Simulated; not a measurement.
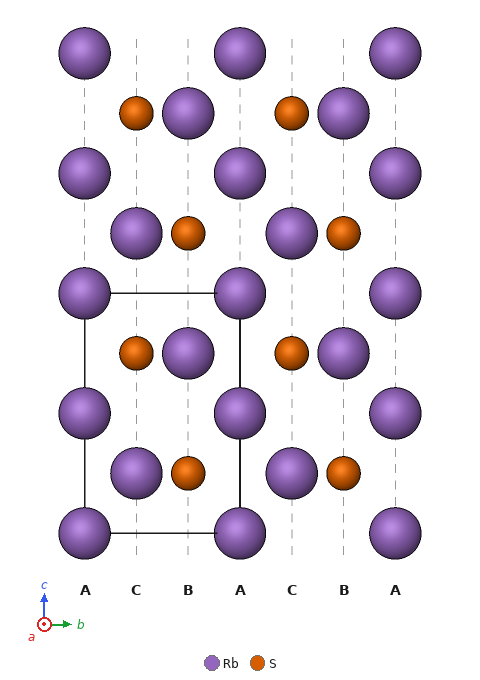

The picture looks along a close-packed row of the hexagonal mesh; c points upwards. The dashed lines mark the three columns A (0, 0), B (1/3, 2/3) and C (2/3, 1/3). The sequence starts with the first layer at or above the cell's origin.

Rb2S. Coordinates: the end point of a relaxation with DFT, r2SCAN, plane waves, PAW.

Give the sequence of layers in one repeat, with element and column.

Rb(A) – S(B)+Rb(C) – Rb(A) – Rb(B)+S(C) (four layers in 7.40 Å).

Timing: the r2SCAN relaxation behind this (6 atoms in its input) took 30 s on 2 threads of AMD EPYC 7R13 (Zen 3), with a peak memory of 1.2 GiB. The host was shared, and the program was a development build.
